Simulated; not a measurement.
Run report: Al$_{8}$Ga$_{23}$N$_{32}$, single-point calculation (part 1 of 3)

Al$_{8}$Ga$_{23}$N$_{32}$ (defect cell, 63 atoms in the cell), computed with DFT PBE, scalar-relativistic, plane waves, PAW, spin-polarised.

The structure derives from a Materials Project entry.

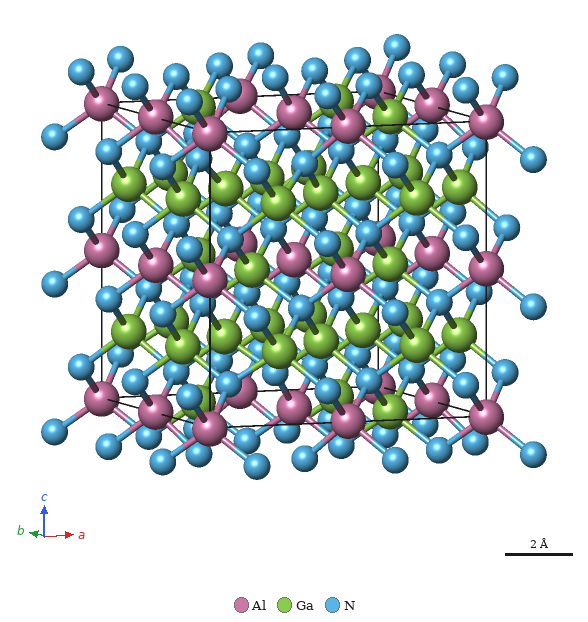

**Figure 1.** The structure (ball-and-stick view of the cell of the calculation, seen slightly off an axis; bonded neighbours outside the cell are drawn too). An atom can appear more than once, as a periodic image. Near neighbours in the periodic cell (some may lie outside the picture): Al has 4 N at 1.86 to 1.91 Å; Ga has 4 N at 1.91 to 1.97 Å; N has 1 Al at 1.86 to 1.87 Å and 2 Ga at 1.91 Å; N has 1 Al at 1.88 to 1.91 Å and 3 Ga at 1.94 to 1.97 Å.

Input
```yaml
crystal:
  lattice:
    - [8.943371, 0.0, 0.0]
    - [0.0, 8.943371, 0.0]
    - [0.0, 0.0, 8.943371]
  atoms:
    - { symbol: Al, position: [-0.0002640394, -0.0002032128, -0.0034185912] }
    - { symbol: Al, position: [0.0002493838, 0.000364636, 0.4994466162] }
    - { symbol: Al, position: [-8.94717e-05, 0.5011423436, 0.0026245601] }
    - { symbol: Al, position: [0.0002358703, 0.5003033657, 0.5002178692] }
    - { symbol: Al, position: [0.5003130335, 0.0002056264, 0.0026576975] }
    - { symbol: Al, position: [0.5000548616, 0.0002619988, 0.5001900104] }
    - { symbol: Al, position: [0.5006144436, 0.500451199, -0.0033239498] }
    - { symbol: Al, position: [0.5000220562, 0.5002618519, 0.4993996755] }
    - { symbol: Ga, position: [0.2501915724, 0.2502739799, 0.4997938828] }
    - { symbol: Ga, position: [0.2504970122, 0.750380357, -0.0002434923] }
    - { symbol: Ga, position: [0.2502119402, 0.7503885573, 0.4998392706] }
    - { symbol: Ga, position: [0.7502876953, 0.2505073376, -5.1447e-05] }
    - { symbol: Ga, position: [0.7502468875, 0.2503373961, 0.49977078] }
    - { symbol: Ga, position: [0.7501203893, 0.7503049147, 4.777e-06] }
    - { symbol: Ga, position: [0.7500266141, 0.750211784, 0.4998538397] }
    - { symbol: Ga, position: [0.2525081821, 0.0013339942, 0.2492220941] }
    - { symbol: Ga, position: [0.2482500736, 0.0014391485, 0.7507063603] }
    - { symbol: Ga, position: [0.2481739174, 0.4996111918, 0.2489844784] }
    - { symbol: Ga, position: [0.2525007164, 0.4992298535, 0.7503405304] }
    - { symbol: Ga, position: [0.7507817632, 0.0003986395, 0.2501435732] }
    - { symbol: Ga, position: [0.7495241991, 0.000188146, 0.749666908] }
    - { symbol: Ga, position: [0.7495558921, 0.5002655658, 0.2500336641] }
    - { symbol: Ga, position: [0.7507185404, 0.5001506537, 0.7496917726] }
    - { symbol: Ga, position: [0.0012095453, 0.2527864094, 0.2489971635] }
    - { symbol: Ga, position: [0.0009912026, 0.2482619004, 0.7505269973] }
    - { symbol: Ga, position: [0.0003295516, 0.750992806, 0.2500442055] }
    - { symbol: Ga, position: [0.0003698416, 0.7496439533, 0.7495523717] }
    - { symbol: Ga, position: [0.4996162541, 0.2484171935, 0.249011569] }
    - { symbol: Ga, position: [0.499222655, 0.2518281149, 0.7504897653] }
    - { symbol: Ga, position: [0.5001518405, 0.7496188264, 0.2498002255] }
    - { symbol: Ga, position: [0.500055724, 0.7509078593, 0.7496894631] }
    - { symbol: "N", position: [0.3880705504, 0.3882105076, 0.1316899743], spin: 0.43 }
    - { symbol: "N", position: [0.3783610908, 0.3782707748, 0.6209908155] }
    - { symbol: "N", position: [0.378324785, 0.8774519831, 0.122567346] }
    - { symbol: "N", position: [0.3777442046, 0.878148227, 0.6218038067] }
    - { symbol: "N", position: [0.877451403, 0.3786312797, 0.1224750353] }
    - { symbol: "N", position: [0.878019585, 0.3778861661, 0.6217856175] }
    - { symbol: "N", position: [0.87788908, 0.8780524499, 0.1217730268] }
    - { symbol: "N", position: [0.877943348, 0.8780910479, 0.6218578757] }
    - { symbol: "N", position: [0.3785234137, 0.1223682791, 0.3783937404] }
    - { symbol: "N", position: [0.3874404171, 0.113041571, 0.8685293957], spin: 0.43 }
    - { symbol: "N", position: [0.3777352317, 0.6224862935, 0.3778673431] }
    - { symbol: "N", position: [0.3783670545, 0.6231254609, 0.8769354711] }
    - { symbol: "N", position: [0.878040026, 0.1228484529, 0.3779255025] }
    - { symbol: "N", position: [0.8772427994, 0.1221789759, 0.8770275474] }
    - { symbol: "N", position: [0.8779977456, 0.6225444782, 0.3778605831] }
    - { symbol: "N", position: [0.8777454604, 0.6227842573, 0.8777988971] }
    - { symbol: "N", position: [0.1222077799, 0.3786149582, 0.3783630639] }
    - { symbol: "N", position: [0.1121566814, 0.3883349028, 0.8676772487], spin: 0.44 }
    - { symbol: "N", position: [0.1225885055, 0.8781701054, 0.3779073971] }
    - { symbol: "N", position: [0.1221402182, 0.8773586118, 0.8769548662] }
    - { symbol: "N", position: [0.6223605782, 0.3778609003, 0.3780426945] }
    - { symbol: "N", position: [0.6232784608, 0.3781128872, 0.8768733332] }
    - { symbol: "N", position: [0.6222845979, 0.8780948636, 0.3778492932] }
    - { symbol: "N", position: [0.6225959401, 0.8779600257, 0.8779676702] }
    - { symbol: "N", position: [0.1119085074, 0.1121735109, 0.1318945042], spin: 0.44 }
    - { symbol: "N", position: [0.1219608371, 0.1222009648, 0.6212897401] }
    - { symbol: "N", position: [0.1221909028, 0.6234820147, 0.122503089] }
    - { symbol: "N", position: [0.1225783072, 0.6224932686, 0.6215997255] }
    - { symbol: "N", position: [0.6232897412, 0.1221831832, 0.1224777574] }
    - { symbol: "N", position: [0.6225502553, 0.1225929076, 0.6216980265] }
    - { symbol: "N", position: [0.6225840462, 0.6225106531, 0.1217352567] }
    - { symbol: "N", position: [0.6223147256, 0.6223648701, 0.6219737326] }
magnetization:
  spin_polarized: true
basis:
  ecutwfc: 420
  fft_grid_basis: typed
kpoints:
  mp_grid: { grid: [2, 2, 2] }
hamiltonian:
  xc: pbe
  pseudopotentials: { kind: paw }
scf:
  occupations: { method: gaussian, width: 0.05 }
output:
  forces: true
  stress: false
  eigenvalues: true
  bader: true
  write_density: true
  volumetric_format: npy
  populations: true
```

Machine: 8 threads of Arm Neoverse V2, 24 GiB of memory available, shared host.

Command:
```bash
dft run input.yaml --threads 8 --pin off --max-ram 16384MiB --backend cpu --events-out ev --progress --plain --runs-dir out
```

Log
```
Engine: dft, aarch64-unknown-linux-gnu
Pseudopotentials: kind: paw
Pseudopotential: Al, paw, valence charge 3, recommended cutoff 420 eV (normal), Al.paw
Pseudopotential: Ga, paw, valence charge 13, recommended cutoff 420 eV (normal), Ga.paw
Pseudopotential: N, paw, valence charge 5, recommended cutoff 420 eV (normal), N.paw
Functional definition: PBE
  parameter kappa = 0.804
  parameter beta = 0.06672455060314922
  exchange = pbe_x(kappa = kappa, mu = beta*pi^2/3)
  correlation = pbe_c(beta = beta)
Crystal: 63 atoms, lattice volume = 715.326 Å³
Basis set: ecut = 420 eV, 13949 PW (Γ), exchange–correlation on 120×120×120 points (8 copies of the dense FFT grid, shifted against one another)
Bands: 306, of which v1, the nominal top of the filled ones, is band 242 counted from 1 (241 counted from 0)
Symmetry: 1 space group operations
Space group: P1 (ITA 1), of the structure as read, at distance tolerance 8.9e-5 Å
Magnetic group: BNS 1.1 (UNI 1), of the structure as read, at distance tolerance 8.9e-5 Å
k-points: 8
Non-local potential: Al, projectors of the file, l = 0: 2, l = 1: 2, l = 2: 1
Non-local potential: Ga, projectors of the file, l = 0: 2, l = 1: 2, l = 2: 3, l = 3: 1
Non-local potential: N, projectors of the file, l = 0: 2, l = 1: 2, l = 2: 1
PAW form: soft (Blöchl's): semilocal exchange-correlation on the pseudo side does not see the compensation charge
PAW one-centre angular grid: Al, 110 points (default); XC on 64 Gauss nodes
PAW one-centre angular grid: Ga, 590 points (default); XC on 64 Gauss nodes
PAW one-centre angular grid: N, 110 points (default); XC on 64 Gauss nodes
Initial density: superposition of atomic densities (chi_scale 0.1, normalization cell, long waves kept (reshape's long-wave potential 0.20 eV rms))
Starting moments: Σ|m| = 1.74 μB on 4 of 63 sites
Initial wavefunctions: pseudopotential atomic-orbital guess
Functional: x = pbe(κ = 0.804, μ = 0.2195149727645171), c = pbe(β = 0.06672455060314922)
SCF iter   1: F=—  HF=-103657.875142 eV  |F-HF|=—  |Δ(HF+E_count)|=         —  Δρ=5.75e-2 (↑5.71e-2 ↓5.75e-2)  dr2=9.04e1  dr2_m=7.75e-1  M=2.996 μB ∫|m|=3.114 μB  β_m=1.00  ethr=3.10e-3  ⟨swp⟩=5.4  Hψ=17451  notcnv=0  defer=231
preconditioner: auto → Resta (q_TF=auto, 2.555 Å⁻¹)  ε∞=4.4  [insulator: Δε(μ)=0.161 eV  Ē_g=16.635 eV  σ=0.050 eV  W_gap=0.98  n_scr=202 (ndim 8)  ℏωp=30.5 eV  f_vac=0.002  D(μ)=0.34/eV (n_scr^D=0)  ε∞_Penn≈4.4]
spin=Collinear: Resta preconditioning applied to the charge; magnetization (m = ρ↑ − ρ↓) channel mixes plain (no charge-response kernel on spin).
SCF iter   2: F=—  HF=-103639.660371 eV  |F-HF|=—  |Δ(HF+E_count)|=    1.82e1  Δρ=3.15e-2 (↑3.15e-2 ↓3.15e-2)  dr2=2.62e1  dr2_m=1.16e-2  M=3.000 μB ∫|m|=3.220 μB  β_m=1.00  ethr=3.10e-3  ⟨swp⟩=2.2  Hψ=8888  notcnv=0  defer=940
SCF iter   3: F=—  HF=-103633.332115 eV  |F-HF|=—  |Δ(HF+E_count)|=    6.33e0  Δρ=1.48e-2 (↑1.48e-2 ↓1.48e-2)  dr2=3.36e0  dr2_m=5.13e-3  M=3.000 μB ∫|m|=3.261 μB  β_m=0.30  ethr=3.10e-3  ⟨swp⟩=2.3  Hψ=7489  notcnv=0  defer=940
SCF iter   4: F=—  HF=-103632.827373 eV  |F-HF|=—  |Δ(HF+E_count)|=   5.05e-1  Δρ=3.18e-3 (↑3.18e-3 ↓3.03e-3)  dr2=2.26e-1  dr2_m=2.85e-3  M=3.000 μB ∫|m|=3.266 μB  β_m=0.30  ethr=6.96e-4  ⟨swp⟩=2.5  Hψ=6275  notcnv=0  defer=931
SCF iter   5: F=—  HF=-103632.879335 eV  |F-HF|=—  |Δ(HF+E_count)|=   5.20e-2  Δρ=2.33e-3 (↑2.23e-3 ↓2.33e-3)  dr2=6.86e-2  dr2_m=2.49e-3  M=3.000 μB ∫|m|=3.268 μB  β_m=0.30  ethr=4.68e-5  ⟨swp⟩=2.0  Hψ=4978  notcnv=0  defer=931
SCF iter   6: F=—  HF=-103632.924066 eV  |F-HF|=—  |Δ(HF+E_count)|=   4.47e-2  Δρ=1.45e-3 (↑1.28e-3 ↓1.45e-3)  dr2=2.15e-2  dr2_m=1.79e-3  M=3.000 μB ∫|m|=3.270 μB  β_m=0.30  ethr=1.42e-5  ⟨swp⟩=2.0  Hψ=7259  notcnv=0  defer=931
SCF iter   7: F=—  HF=-103632.943883 eV  |F-HF|=—  |Δ(HF+E_count)|=   1.98e-2  Δρ=4.66e-4 (↑4.66e-4 ↓4.14e-4)  dr2=1.24e-3  dr2_m=9.75e-4  M=3.000 μB ∫|m|=3.273 μB  β_m=0.30  ethr=4.44e-6  ⟨swp⟩=2.1  Hψ=7827  notcnv=0  defer=931
SCF iter   8: F=—  HF=-103632.947183 eV  |F-HF|=—  |Δ(HF+E_count)|=   3.30e-3  Δρ=3.58e-4 (↑3.58e-4 ↓2.98e-4)  dr2=4.86e-4  dr2_m=5.98e-4  M=3.000 μB ∫|m|=3.276 μB  β_m=0.30  ethr=2.57e-7  ⟨swp⟩=2.0  Hψ=7398  notcnv=0  defer=931
Mixer restart at iter 8: flushing history
spin-set hold released at iteration 8 (site moments contracting): the magnetisation degrees of freedom join the quasi-Newton model from the next iteration; the mixer history was flushed
SCF iter   9: F=—  HF=-103632.948754 eV  |F-HF|=—  |Δ(HF+E_count)|=   1.57e-3  Δρ=2.68e-4 (↑2.68e-4 ↓2.48e-4)  dr2=2.52e-4  dr2_m=3.74e-4  M=3.000 μB ∫|m|=3.279 μB  β_m=0.65  ethr=1.01e-7  ⟨swp⟩=2.0  Hψ=7365  notcnv=0  defer=931
SCF iter  10: F=—  HF=-103632.950556 eV  |F-HF|=—  |Δ(HF+E_count)|=   1.80e-3  Δρ=4.94e-5 (↑4.94e-5 ↓3.86e-5)  dr2=2.26e-5  dr2_m=6.77e-6  M=3.000 μB ∫|m|=3.289 μB  β_m=0.74  ethr=5.22e-8  ⟨swp⟩=2.6  Hψ=9454  notcnv=0  defer=931
SCF iter  11: F=—  HF=-103632.950559 eV  |F-HF|=—  |Δ(HF+E_count)|=   3.13e-6  Δρ=3.02e-5 (↑1.20e-5 ↓3.02e-5)  dr2=1.36e-5  dr2_m=1.42e-6  M=3.000 μB ∫|m|=3.290 μB  β_m=0.75  ethr=4.69e-9  ⟨swp⟩=2.5  Hψ=8698  notcnv=0  defer=931
SCF iter  12: F=—  HF=-103632.950562 eV  |F-HF|=—  |Δ(HF+E_count)|=   2.65e-6  Δρ=6.44e-6 (↑4.74e-6 ↓6.44e-6)  dr2=9.62e-7  dr2_m=5.33e-8  M=3.000 μB ∫|m|=3.291 μB  β_m=0.87  ethr=2.82e-9  ⟨swp⟩=2.1  Hψ=7559  notcnv=0  defer=931
SCF iter  13: F=—  HF=-103632.950563 eV  |F-HF|=—  |Δ(HF+E_count)|=   6.68e-7  Δρ=9.06e-6 (↑4.28e-6 ↓9.06e-6)  dr2=1.74e-6  dr2_m=6.65e-8  M=3.000 μB ∫|m|=3.291 μB  β_m=0.87  ethr=1.99e-10  ⟨swp⟩=2.6  Hψ=7643  notcnv=0  defer=931
SCF iter  14: F=-103632.950563 eV  HF=-103632.950563 eV  |F-HF|=3.32e-9  |Δ(HF+E_count)|=   1.40e-7  Δρ=1.17e-6 (↑8.38e-7 ↓1.17e-6)  dr2=4.26e-8  dr2_m=8.23e-10  M=3.000 μB ∫|m|=3.291 μB  ethr=2.07e-11  ⟨swp⟩=15.5  Hψ=28129  notcnv=0
SCF 1 converged in 14 iterations: F = -103632.950563 eV  dr2 = 4.26e-8
  greatest PAW one-centre occupation: 0.995 electrons in one spin orbital (limit 2), on the Ga atom at site 28 (counted from 0), in its partial waves of l = 2
```

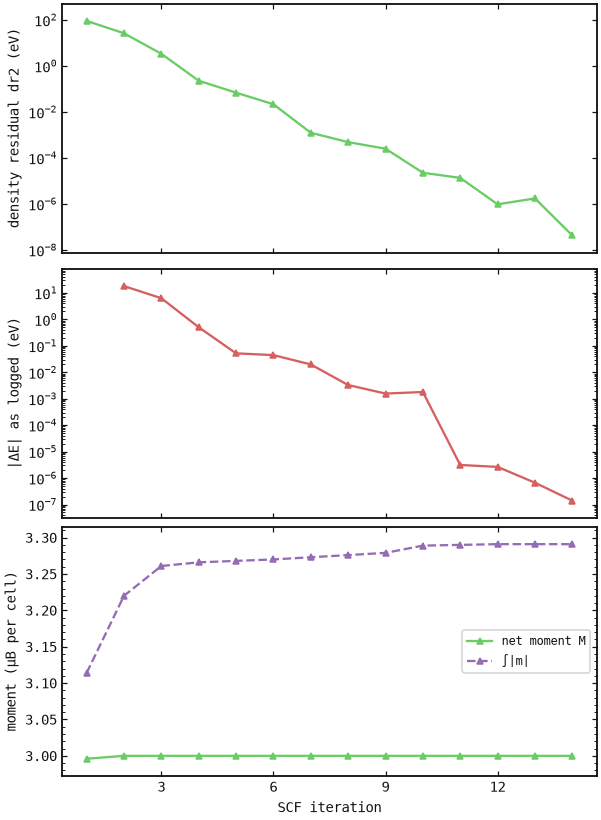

**Figure 2.** Convergence of the self-consistent field: density residual dr2, size of the energy change and magnetic moment against the SCF iteration. The residual falls almost steadily, with no more than small rises. The net moment stays at 3.0 μB per cell.

```
SCF converged after 14 iterations
Magnetization: 3.0000 μB (243.0000 up, 240.0000 down)
Absolute magnetization: 3.2954 μB (∫|ρ↑−ρ↓|, with the PAW one-centre terms)
Spin contamination: 0.0160 ħ² per cell (⟨S²⟩ above its minimum at these occupations)
```

The run behind this (63 atoms in its input) took 2.7 min of wall time on 8 threads of Arm Neoverse V2. The machine was shared, and the program was a development build.
